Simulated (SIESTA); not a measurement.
System: CaO (space group Fm-3m).

Computed with SIESTA 5.4.2: DFT in numerical atomic orbitals with pseudopotentials, no spin polarisation; energies at scaled volumes of the given cell, shape and fractions fixed, counted from the fit's minimum, third-order Birch-Murnaghan fit. All runs: no spin polarisation.

```tsv
setting	value
k mesh	10×10×10
occupations	Fermi–Dirac
smearing width	0.05 eV
potentials	PseudoDojo 0.4 standard, converted to PSML, two zetas on semicore shells
```

Predict the energy against volume, with one curve for each functional. The cases: PBEsol; PBE.

The fitted equilibrium volumes, smallest first, are PBEsol 13.602, PBE 14.160 Å³/atom. The fitted bulk moduli, smallest first, are PBE 107.9, PBEsol 118.4 GPa.

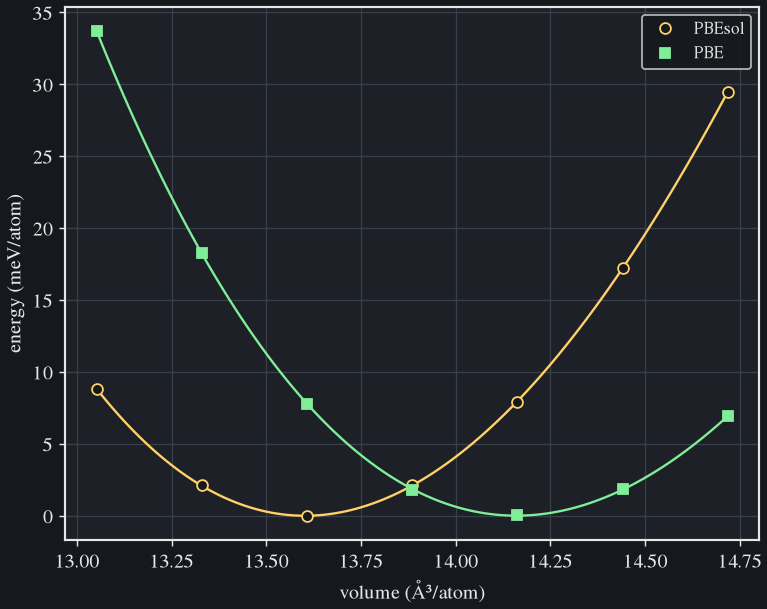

Keep in mind: mulliken charges mean little with such far-reaching orbitals.

Time and hardware: 16 timed runs behind this (inputs of 2 atoms) took 40 s to 6.3 min of wall time each (median 51 s), on one thread of Arm Neoverse V1 or Arm Neoverse V2. The hosts were shared, so the times are rough.
